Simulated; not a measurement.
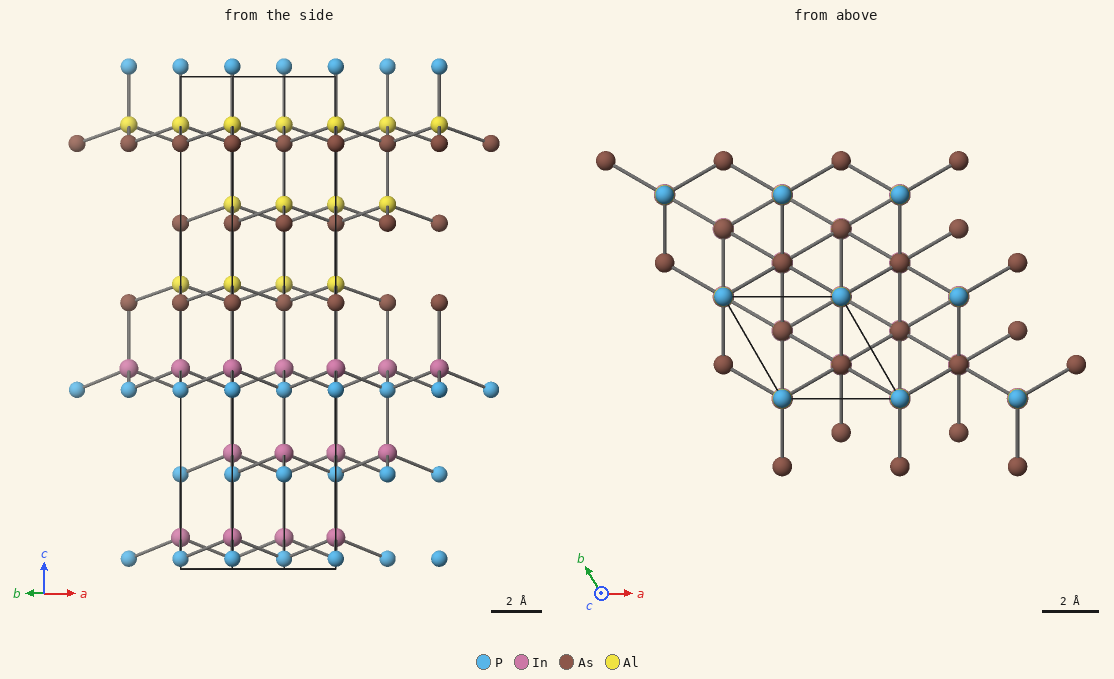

A ball-and-stick picture of a periodic stack of two materials, seen from the side and from above; the box is the simulation cell in a reduced setting, and 2×2 cells are drawn in the plane (a layer on the cell's face shows at both ends).

What is joined to what, and on which faces?

InP (1 1 1) (F-43m, 6 atoms) and AlAs (1 1 1) (F-43m, 6 atoms).

Give the in-plane cell and the period of the stack.

The in-plane vectors are 4.21 and 4.21 Å long, those of InP, to which AlAs is strained; the stack repeats after 20.0 Å.

The atoms and the stacking vector were relaxed with DFT PBE, scalar-relativistic, plane waves, PAW, the in-plane cell held. The two parents, named as they started, are listed structures, not always the stable forms, and thin layers can change their stacking on relaxation.

Run time: the PBE cell relaxation behind this (12 atoms in its input) took 19 min of wall time on one thread of Intel Xeon at 2.5 GHz (Skylake/Cascade Lake), with a peak memory of 1 GiB. The host was shared with other jobs. The program was a development build.
